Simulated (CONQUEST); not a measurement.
# BAs: 7 runs along one coordinate

System: BAs (F-43m, 4 atoms in the cell).
Method: Kohn-Sham DFT of a periodic cell, PBEsol, PseudoDojo NC PBEsol, no spin polarisation (CONQUEST 1.3).

The 7 runs differ only in the geometry, by an even scaling of the cell at fixed fractional positions. The structure derives from an entry of the Crystallography Open Database.

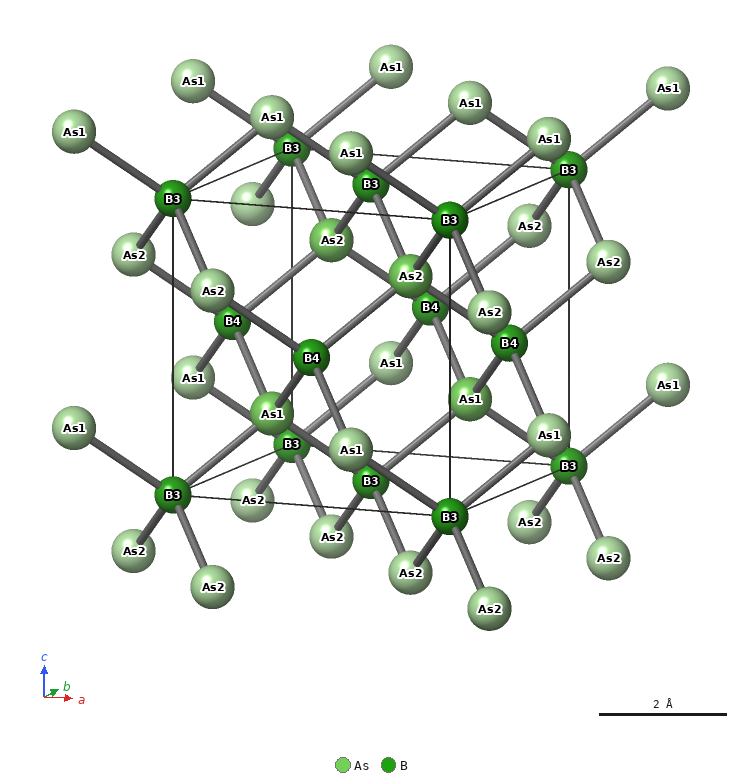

Figure 1. The structure of run 4 (ball-and-stick view of the cell 2 times as large as that of the calculation, set on its symmetry axes, seen slightly off an axis; neighbours outside the cell are drawn fainter; atoms are numbered from 1 in the order of the input). An atom can appear more than once, as a periodic image.

### Input of run 4
```
IO.Title BAs
IO.Coordinates coords.dat
IO.FractionalAtomicCoords T
IO.Iprint 2
IO.Iprint_init 1
General.NumberOfSpecies 2
General.PseudopotentialType hamann
AtomMove.TypeOfRun static
AtomMove.FullStress T
Grid.PointsAlongX 32
Grid.PointsAlongY 32
Grid.PointsAlongZ 48
DM.SolutionMethod diagon
Diag.MPMesh T
Diag.GammaCentred T
Diag.MPMeshX 8
Diag.MPMeshY 8
Diag.MPMeshZ 6
Diag.kT 0.00183747
minE.SCTolerance 1e-6
SC.MaxIters 100
IO.AtomChargeOutput T
%block ChemicalSpeciesLabel
1 74.920 As
2 10.810 B
%endblock
```

Command:
```bash
OMP_NUM_THREADS=1 Conquest
```

Lattice vectors (Å) and fractional positions of run 4:
```
   3.377849    0.000000    0.000000
   0.000000    3.377849    0.000000
   0.000000    0.000000    4.777000
As  0.000000  0.500000  0.250000
As  0.500000  0.000000  0.750000
B   0.000000  0.000000  0.000000
B   0.500000  0.500000  0.500000
```

Run 5 has the same physical settings and fractional positions; its lattice vectors (Å) are:
```
   3.400220    0.000000    0.000000
   0.000000    3.400220    0.000000
   0.000000    0.000000    4.808637
```

### Results, with one run withheld

| run | volume per atom (Å³) | free energy per atom, from the lowest run given (meV) | pressure (GPa) | gap on the mesh (eV) |
| --- | --- | --- | --- | --- |
| 1 | 12.809 | 35.28 | 12.42 | 1.06 |
| 2 | 13.081 | 17.53 | 8.32 | 1.08 |
| 3 | 13.354 | 6.11 | 5.13 | 1.10 |
| 4 | 13.626 | 0.00 | 2.01 | 1.12 |
| 5 | 13.899 | ? | ? | ? |
| 6 | 14.171 | 1.52 | −3.11 | 1.16 |
| 7 | 14.444 | 8.86 | −5.46 | 1.18 |

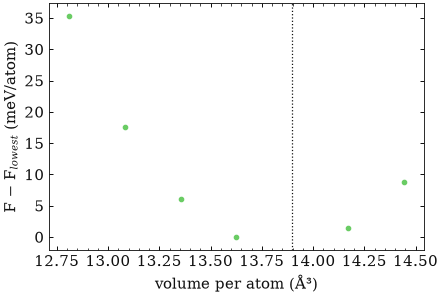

Figure 2. Free energy per atom of the runs given; the dotted line marks run 5.

Fit the runs given and predict run 5.

A cubic polynomial in V^(−2/3) (the Birch–Murnaghan form), fitted to the 6 runs given, misses them by at most 0.15 meV per atom. With x = V^(−2/3) − 0.17585 Å⁻², it reads F = 0.89692 + 2063.4 x + 4.3578e+05 x² + 59045 x³ (meV per atom). At run 5 it gives −1.44 meV per atom, and the run itself gives −1.32. The slope of the fit gives a pressure −dF/dV of −0.57 GPa there, and the run prints −0.45 GPa. The two needn't agree exactly: the fit is approximate, and the printed stress carries an error of its own. The fit has its minimum at 13.840 Å³ per atom, where V d²F/dV² gives 135 GPa: the bulk modulus at this level, since symmetry fixes the shape and the positions. The gap on the mesh goes, without turning, from 1.06 eV in run 1 to 1.18 eV in run 7; run 5 has 1.14 eV. These are gaps of this functional on this mesh, which can miss the band edges; they aren't the measured gap.

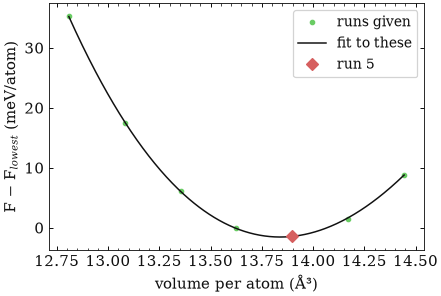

Figure 3. The fit and the withheld run.

### Some lines of the output (run 5)
```
[...]
          DFT Total Energy                 :      -217.667510282330539 Ha
          DFT Total Energy                 :      -217.712020759794569 Ha
          DFT Total Energy                 :      -217.713584930479414 Ha
          Free Energy (E-TS)               :      -217.713638061804630 Ha
          DFT Total Energy                 :      -217.713633883327674 Ha
          Free Energy (E-TS)               :      -217.713634879876452 Ha
          DFT Total Energy                 :      -217.713634776343156 Ha
          Free Energy (E-TS)               :      -217.713634854467870 Ha
          DFT Total Energy                 :      -217.713634799698013 Ha
          Free Energy (E-TS)               :      -217.713634830636977 Ha
          DFT Total Energy                 :      -217.713634819283499 Ha
      | Free Energy as E-TS      =      -217.713634830636977 Ha
      |* DFT total energy        =      -217.713634819283499 Ha
    force: Average pressure:     -0.44550277 GPa
```

Notes: With a small basis of atomic orbitals these values can differ much from converged plane-wave results.

Cost: 7 timed runs behind this (PBEsol equation of state) took 1.9 to 2.3 min of wall time each (median 2.3 min), on one thread of Intel Xeon Platinum 8259CL (Skylake/Cascade Lake). The hosts were shared, so the times are rough.
